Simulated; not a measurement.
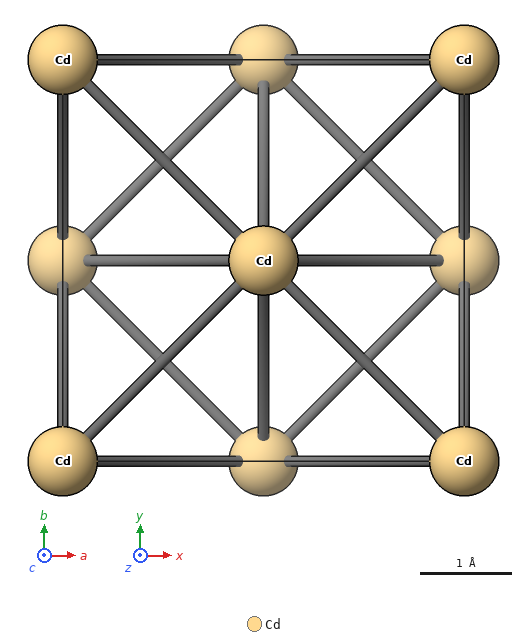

Solid Cd (Fm-3m): the cell is strained along y alone, with the atoms kept at their fractional coordinates. x, y and z are the Cartesian axes of the input. The picture shows the reference cell. A ball-and-stick model of the conventional cell (4 times the calculation's cell), seen along the c axis. Lengths and directions refer to the drawn axes.

The calculation used an electronic-structure code, DFT PBEsol, scalar-relativistic, plane waves, PAW. Settings: plane-wave cutoff 420 eV; k-point mesh 18 × 18 × 18; occupations gaussian; smearing width 0.15 eV; no spin polarisation. Energies (free energies at the smearing named) are counted from the cell as listed in its source, which wasn't relaxed.

The input:
```yaml
crystal:
  lattice:
    - [0.0, 2.21814975, 2.21814975]
    - [2.21814975, 0.0, 2.21814975]
    - [2.21814975, 2.21814975, 0.0]
  atoms:
    - { symbol: Cd, position: [0.0, 0.0, 0.0] }
basis:
  ecutwfc: 420
kpoints:
  mp_grid: { grid: [18, 18, 18] }
hamiltonian:
  xc: pbesol
scf:
  occupations: { method: gaussian, width: 0.15 }
output:
  forces: true
  stress: true
  eigenvalues: true
```

**Predict the energy profile (the strain: −0.020, −0.010, 0.000, 0.005, 0.015).**

```tsv
strain	E − E(ref) (meV/atom)
−0.020	−4.0
−0.010	−2.4
0.000	0.0
0.005	1.6
0.015	5.4
```

The lowest computed point lies at the strain −0.02 (−4.0 meV/atom). The energy is still falling at the end of the range, so the minimum along this coordinate lies there or beyond. At the ends of the scan the energy is −4.0 meV/atom (−0.02) and 5.4 meV/atom (0.015). The unrelaxed reference is under a pressure of −2.1 GPa, which tilts the curve. The distortion takes the space group from Fm-3m to I4/mmm. At the strain −0.02 the cell of the drawing goes b 4.436 → 4.348 Å.

The computed profile:

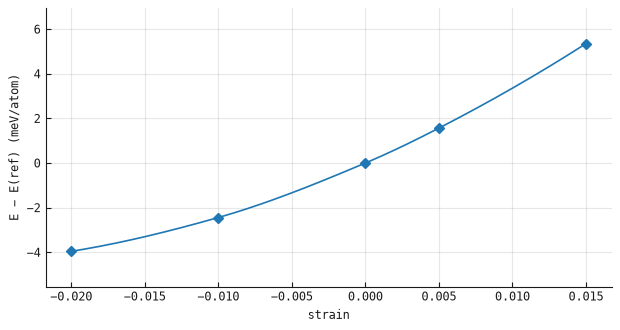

Run times: 5 of the runs behind this (PBEsol single point) needed 2.2 to 4.9 s of wall time each (median 4.8 s), on one thread (processor not recorded). The program was a development build.
